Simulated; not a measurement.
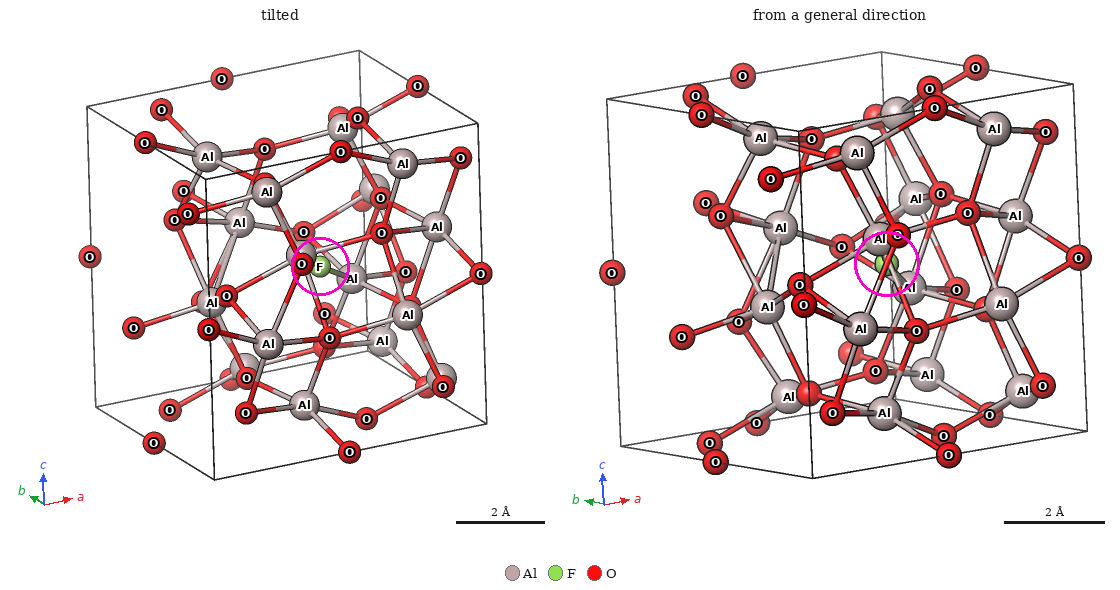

Drawn in the ball-and-stick manner and seen slightly off an axis and from a general direction. Thin lines show the supercell, with boundary atoms drawn in all their periodic places. The host is Al2O3, in a cell of 40 sites, and the cell carries a charge of -1. A ring marks the defect's site.

Spot the defect.

Fluorine on an oxygen site (a substitutional impurity). It is bonded to two Al at about 1.7 Å. Not all metal-metal contacts are counted.

The atoms were relaxed in the host's cell with DFT PBEsol, scalar-relativistic, plane waves, PAW.

The PBEsol relaxation behind this (40 atoms in its input) took 2.6 min of wall time on 4 threads of Arm Neoverse N1, with a peak memory of 0.93 GiB. The machine was shared, and the program was a development build.
